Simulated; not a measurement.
# Single-point calculation, with input and output: WO$_{2}$ (part 2 of 2)

Continued. System: WO$_{2}$ (slab, 15 atoms in the cell). Method: DFT PBE, scalar-relativistic, plane waves, PAW, no spin polarisation; cutoff 420 eV, 13×7×1 k-mesh, Gaussian smearing of 0.1 eV. The structure derives from a Materials Project entry. It belongs to a series of runs on one base structure; here: repeats removed: 1.

Geometry of the input (Å; fractional positions):
```
2.6999  0.0000  0.0000
-0.0000  4.9968  0.0000
0.0000  0.0000  27.1874
O  0.5000  0.7805  0.2759
W  0.0000  0.0000  0.3162
O  0.5000  0.2195  0.3566
O  1.0000  0.7195  0.3678
W  0.5000  0.5000  0.4081
O  0.0000  0.2805  0.4485
O  0.5000  0.7805  0.4597
W  0.0000  0.0000  0.5000
O  0.5000  0.2195  0.5403
O  1.0000  0.7195  0.5515
W  0.5000  0.5000  0.5919
O  0.0000  0.2805  0.6322
O  0.5000  0.7805  0.6434
W  0.0000  0.0000  0.6838
O  0.5000  0.2195  0.7241
```

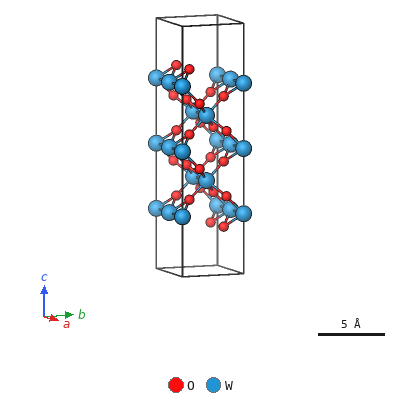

**Figure 1.** The structure (ball-and-stick view of the 2 × 1 repeat of the cell, with the vacuum cut short, seen slightly off an axis). An atom can appear more than once, as a periodic image.

Output, continued:
```
SCF iter   1: F=—  HF=-57597.308000 eV  |F-HF|=—  |Δ(HF+E_count)|=         —  Δρ=9.72e-3  dr2=3.37e0  ethr=1.77e-3  p=0.000 e·Å  D=3.02e-13 V/Å  ΔV_dip=-0.00 eV  dr2_dipole=3.68e-6  V_vac-E_F(+/−)=5.60/5.60 eV  ⟨swp⟩=6.5  Hψ=9513  notcnv=0  defer=5
efield: sawtooth ramp at fractional position 0.9800 (placed from the atoms, in the widest stretch of the axis that holds none; the zero of the levels goes with the place), width 0.0400; the density the first Hamiltonian is built on has a dipole p = 0.000 e·Å; the dipole correction subtracts the counter field D = 3.02e-13 V/Å, which shifts the + side's vacuum level by -0.00 eV against the − side's; the planar-averaged density in the ramp window peaks in size at 9.9e-6 e/Å³
preconditioner: auto → LDOS  [metal: Δε(μ)=0.011 eV  Ē_g=10.443 eV  σ=0.100 eV  W_gap=0.06  n_scr=52 (ndim 8)  ℏωp=18.4 eV  f_vac=0.501  D(μ)=6.19/eV (n_scr^D=36)  β→1.0]
SCF iter   2: F=—  HF=-57597.191315 eV  |F-HF|=—  |Δ(HF+E_count)|=   1.17e-1  Δρ=3.93e-3  dr2=4.47e-2  ethr=1.77e-3  p=0.000 e·Å  D=2.53e-5 V/Å  ΔV_dip=-0.00 eV  dr2_dipole=1.92e-6  V_vac-E_F(+/−)=5.49/5.49 eV  ⟨swp⟩=2.0  Hψ=2752  notcnv=0  defer=57
SCF iter   3: F=—  HF=-57597.191042 eV  |F-HF|=—  |Δ(HF+E_count)|=   2.73e-4  Δρ=2.09e-3  dr2=4.01e-2  ethr=3.44e-5  p=-0.000 e·Å  D=-1.35e-6 V/Å  ΔV_dip=0.00 eV  dr2_dipole=8.36e-8  V_vac-E_F(+/−)=5.60/5.60 eV  ⟨swp⟩=2.0  Hψ=4071  notcnv=0  defer=178
SCF iter   4: F=—  HF=-57597.187669 eV  |F-HF|=—  |Δ(HF+E_count)|=   3.37e-3  Δρ=5.31e-4  dr2=3.59e-3  ethr=3.09e-5  p=-0.000 e·Å  D=-3.18e-6 V/Å  ΔV_dip=0.00 eV  dr2_dipole=2.07e-8  V_vac-E_F(+/−)=5.58/5.58 eV  ⟨swp⟩=2.1  Hψ=2959  notcnv=0  defer=178
SCF iter   5: F=—  HF=-57597.187591 eV  |F-HF|=—  |Δ(HF+E_count)|=   7.75e-5  Δρ=1.57e-4  dr2=2.19e-4  ethr=2.76e-6  p=-0.000 e·Å  D=-6.24e-7 V/Å  ΔV_dip=0.00 eV  dr2_dipole=6.40e-9  V_vac-E_F(+/−)=5.57/5.57 eV  ⟨swp⟩=2.2  Hψ=3104  notcnv=0  defer=178
SCF iter   6: F=—  HF=-57597.187615 eV  |F-HF|=—  |Δ(HF+E_count)|=   2.41e-5  Δρ=4.35e-5  dr2=1.11e-5  ethr=1.69e-7  p=-0.000 e·Å  D=-1.52e-7 V/Å  ΔV_dip=0.00 eV  dr2_dipole=9.99e-10  V_vac-E_F(+/−)=5.57/5.57 eV  ⟨swp⟩=2.1  Hψ=3156  notcnv=0  defer=178
SCF iter   7: F=—  HF=-57597.187766 eV  |F-HF|=—  |Δ(HF+E_count)|=   1.51e-4  Δρ=1.24e-5  dr2=4.87e-7  ethr=8.57e-9  p=-0.000 e·Å  D=-1.27e-8 V/Å  ΔV_dip=0.00 eV  dr2_dipole=4.66e-11  V_vac-E_F(+/−)=5.57/5.57 eV  ⟨swp⟩=2.0  Hψ=3455  notcnv=0  defer=117
SCF iter   8: F=-57597.187769 eV  HF=-57597.187769 eV  |F-HF|=2.04e-7  |Δ(HF+E_count)|=   2.75e-6  Δρ=3.46e-6  dr2=4.39e-8  ethr=7.69e-11  p=0.000 e·Å  D=3.03e-8 V/Å  ΔV_dip=-0.00 eV  dr2_dipole=1.93e-12  V_vac-E_F(+/−)=5.57/5.57 eV  ⟨swp⟩=22.6  Hψ=22379  notcnv=0
SCF 1 converged in 8 iterations: F = -57597.187769 eV  dr2 = 4.39e-8
  greatest PAW one-centre occupation: 1.000 electrons in one spin orbital (limit 2), on the W atom at site 7 (counted from 0), in its partial waves of l = 0
WARN: The output density's exchange-correlation potential varies sharply where the density is thin. Do not read a vacuum level from v_tot or v_xc, or from such a field of the output density. On a cell that repeats whose density bears no net charge and no dipole along the vacuum's axis use v_es (v_loc + v_h of the components); under efield.dipole_correction with no amplitude use v_es + v_field, which holds any external_charges[].barrier, or the levels of the report's work_function block, which leave it out; under a non-zero efield.amplitude the vacuum is tilted and has no level; on a cell that repeats and bears such a dipole with no correction it is tilted too, and efield.dipole_correction with no amplitude gives each side of its ramp a level where efield: is served; in a cell that repeats whose density bears a net charge (total_charge, or a fill off its count) it is curved and has none; of a slab under crystal.periodic whose density bears no net charge use v_es, which has a level on each side, short of where the two are joined; of another it falls or rises all the way out and has none; of a slab beside external_charges read slab_vacuum_level instead, which it has where they leave it neutral. The grid or the basis barely resolves most such structure, and the values can differ between equally converged runs; as a rule a tighter scf.convergence.dr2_threshold does not remove it. Where the density itself ripples (under the LDA too) a higher basis.ecutwfc lessens it. The files hold the spikes' plane waves up to the density's cutoff. Files: v_tot_of_output_density and the like, and their columns of v_z.tsv (output.write_potential); v_xc_of_output_density and the like, and their columns of v_comp_z.tsv (output.write_potential_components). Measured: with its Gaussian average of σ = 0.25 Å subtracted twice, the exchange-correlation potential is over 0.1 eV at 161 of the grid points where the equally averaged density (valence and model cores) is under 1e-3 e/Å³, and 0.227 eV at the most among them, at an averaged density of 3.1e-7 e/Å³. The input density's (outcome.potential() and, of a run that writes arrays, v_tot and v_xc) is over 0.1 eV, so measured, at 846 points of its own thin density, 0.194 eV at the most. See output.write_potential in the manual, Limitations
SCF converged after 8 iterations
Free energy (F): -57597.187769 eV
Harris-Foulkes:  -57597.187769 eV  (|F-HF|=2.04e-7)
Internal energy: -57597.158948 eV  (E = F + TS)
E sigma→0 (E₀):  -57597.173359 eV
Entropy (-TS):   -0.028821 eV (-1.921 meV/atom)
Fermi energy:    3.558762 eV
Dipole field:    D = -0.000001 V/Å  (p = -0.000003 e·Å, saw-weighted, corrected)
Work function:   Φ+ = 5.5748 eV   Φ− = 5.5747 eV
Levels:          The Fermi level and band energies are counted from a zero that moves with the ramp; work functions are not
--- Per-component energies (eV) ---
  E_band       = -2234.564964
  E_kinetic    = 3987.369705
  E_local      = -156890.882854  (includes V_loc(G=0)·N_el)
  E_nonlocal   = 480.661366
  E_hartree    = 76643.528741
  E_xc         = -2060.627490
  E_vxc        = -2119.547219  (∫ρ·V_xc dr)
  E_paw        = -44390.982078  (= ΣΔE_a)
  E_vpaw       = -979.293431  (= ΣTr[D̂ρ^β])
  E_aug_tail   = 0.024265  (compensation charges beyond the density's cutoff)
  E_efield     = 0.000000  (sawtooth field / dipole correction)
  E_vefield    = 0.000000  (∫n·V_field dr)
  E_ewald      = 64633.749398
  E_smearing   = -0.028821  (= −TS)
  E_closure    = 0.000000  (closes the sum)
  Σ components = -57597.187769   (vs F -57597.187769, Δ=0.00e0)
--- Forces (eV/Å), atoms counted from 1 ---
  atom   1  O     -0.00000004     2.50486782     1.62933681
  atom   2  W      0.00000008    -4.40608183    -0.95959723
  atom   3  O     -0.00000001     0.77129077     0.02366651
  atom   4  O     -0.00000002     1.03197430    -0.53170570
  atom   5  W     -0.00000000     0.04883551    -0.19827333
  atom   6  O      0.00000000    -0.00768682    -0.00135728
  atom   7  O     -0.00000000     0.01799273    -0.00624727
  atom   8  W     -0.00000000     0.00000005     0.00000014
  atom   9  O      0.00000000    -0.01799274     0.00624747
  atom  10  O     -0.00000000     0.00768667     0.00135748
  atom  11  W      0.00000000    -0.04883527     0.19827284
  atom  12  O      0.00000002    -1.03197433     0.53170578
  atom  13  O      0.00000001    -0.77129119    -0.02366671
  atom  14  W     -0.00000008     4.40608148     0.95959708
  atom  15  O      0.00000004    -2.50486738    -1.62933631
  max |Σ_I F_I| component: 2.89e-7 eV/Å
--- Stress (GPa, compression-positive) ---
       -1.160562       0.000000       0.000000
        0.000000      -3.684641      -0.084679
        0.000000      -0.084679      -2.456295
  P = ⅓ Tr σ = -2.4338 GPa (-24.338 kbar)
--- Band table (eV; the first three rows and the last of 28) ---
  k-point 0: bands = ["-72.0050", "-72.0050", "-71.9414", "-71.9400", "-71.9392", "-36.5373", "-36.5371", "-36.4003", "-36.3562", "-36.3418", "-36.2912", "-36.2757", "-36.2330", "-36.1610", "-36.1603", "-35.6346", "-35.6332", "-35.6144", "-35.6141", "-35.6075", "-17.6474", "-17.3548", "-16.8110", "-16.7260", "-16.6498", "-16.3104", "-16.1330", "-15.9865", "-14.4566", "-14.4536", "-5.9118", "-5.4258", "-5.2701", "-4.8020", "-4.5648", "-4.3258", "-3.9608", "-3.5341", "-2.8754", "-2.8337", "-2.6806", "-2.1506", "-2.0790", "-1.9711", "-1.6347", "-1.6096", "-1.5295", "-1.0455", "-0.9908", "-0.5057", "-0.4693", "-0.4583", "-0.3419", "-0.1647", "0.0103", "0.0355", "0.2596", "0.3561", "0.6038", "1.1247", "1.1308", "1.1406", "1.1518", "2.0760", "2.0920", "3.3483", "4.0520", "4.2632", "4.3924", "4.7881", "4.9805", "5.0627", "5.1619", "5.4202", "5.4865", "6.0311", "6.7371", "7.1282", "7.6030", "7.6811"]
  k-point 1: bands = ["-72.0050", "-72.0050", "-71.9413", "-71.9400", "-71.9393", "-36.5375", "-36.5373", "-36.4009", "-36.3572", "-36.3419", "-36.2911", "-36.2750", "-36.2325", "-36.1608", "-36.1601", "-35.6342", "-35.6330", "-35.6145", "-35.6143", "-35.6078", "-17.5897", "-17.3431", "-16.8901", "-16.7245", "-16.5910", "-16.3677", "-16.0977", "-16.0231", "-14.4574", "-14.4556", "-5.8518", "-5.5539", "-5.1681", "-4.8505", "-4.4372", "-4.2985", "-3.8584", "-3.5205", "-2.8963", "-2.7282", "-2.6284", "-2.1558", "-2.0801", "-1.9764", "-1.6406", "-1.6062", "-1.5277", "-1.1534", "-1.0306", "-0.7028", "-0.5163", "-0.5043", "-0.3754", "-0.3649", "-0.0158", "0.0317", "0.2313", "0.2813", "0.5985", "1.1067", "1.1329", "1.1432", "1.1480", "2.0809", "2.0983", "3.5549", "4.1020", "4.3432", "4.5370", "4.7931", "4.9801", "5.0707", "5.2247", "5.4192", "5.4900", "5.9837", "6.5818", "7.2598", "7.5531", "7.8982"]
  k-point 2: bands = ["-72.0050", "-72.0050", "-71.9410", "-71.9400", "-71.9396", "-36.5380", "-36.5378", "-36.4022", "-36.3592", "-36.3425", "-36.2909", "-36.2736", "-36.2316", "-36.1605", "-36.1596", "-35.6331", "-35.6325", "-35.6148", "-35.6148", "-35.6085", "-17.4312", "-17.3037", "-17.0011", "-16.7636", "-16.6006", "-16.3867", "-16.1257", "-16.0314", "-14.4605", "-14.4593", "-5.7571", "-5.6262", "-5.2012", "-4.8502", "-4.2942", "-4.0544", "-3.5582", "-3.4733", "-2.8205", "-2.5941", "-2.4694", "-2.1670", "-2.0846", "-1.9870", "-1.7666", "-1.6451", "-1.6311", "-1.6067", "-1.1685", "-0.8758", "-0.8024", "-0.6465", "-0.5124", "-0.2872", "-0.1056", "-0.0877", "0.1473", "0.1701", "0.5994", "1.0792", "1.1332", "1.1367", "1.1469", "2.0950", "2.1120", "3.9713", "4.2109", "4.5685", "4.8043", "4.8710", "4.9848", "5.0816", "5.3419", "5.4193", "5.4957", "5.8270", "6.1479", "7.5439", "7.7830", "8.1398"]
  k-point 27: bands = ["-71.9340", "-71.9340", "-71.8687", "-71.8680", "-71.8680", "-36.7110", "-36.7095", "-36.6829", "-36.6765", "-36.6763", "-36.4259", "-36.4259", "-36.2742", "-36.2257", "-36.2240", "-36.1019", "-36.1018", "-36.0560", "-35.9789", "-35.9789", "-16.7634", "-16.6353", "-16.6273", "-16.4344", "-16.2071", "-16.0593", "-15.7496", "-15.6760", "-14.0895", "-14.0885", "-5.0461", "-5.0244", "-4.9108", "-4.8661", "-4.6877", "-4.6112", "-4.4054", "-4.2047", "-4.1282", "-3.9049", "-3.4059", "-3.2067", "-3.1649", "-3.0070", "-2.1781", "-2.1563", "-1.8468", "-1.7719", "-1.4499", "-1.3460", "-1.1095", "-0.7539", "-0.7253", "-0.5697", "-0.4697", "-0.3250", "-0.0252", "-0.0080", "0.3345", "0.3521", "2.3876", "2.5444", "2.8121", "3.1132", "3.3969", "3.7501", "4.0358", "4.4870", "4.7738", "4.8996", "5.3572", "5.4204", "7.2925", "7.3809", "7.4346", "7.5975", "7.8031", "7.8478", "7.9895", "8.4833"]
```

Key numbers:

| quantity | value |
| --- | --- |
| outcome | converged |
| electrons treated | 130 |
| free energy | −57597.1878 eV |
| work function, top face | 5.57 eV |
| work function, bottom face | 5.57 eV |
| Fermi energy | 3.559 eV |
| gap on the k-point mesh | none (metallic) |
| work function (upper face) | 5.57 eV |
| largest force (length of the vector) | 4.509 eV/Å |
| hardware | 2 threads of Intel Xeon (Granite Rapids), 32 GiB of memory available, shared host |
| wall time | 28 s (CPU time 56 s) |
| peak memory | 1 GiB |

Notes:

The program warns: the structure was made exactly symmetric; the exchange-correlation potential is rough where the density is thin. Spin–orbit coupling is left out, which matters for W.
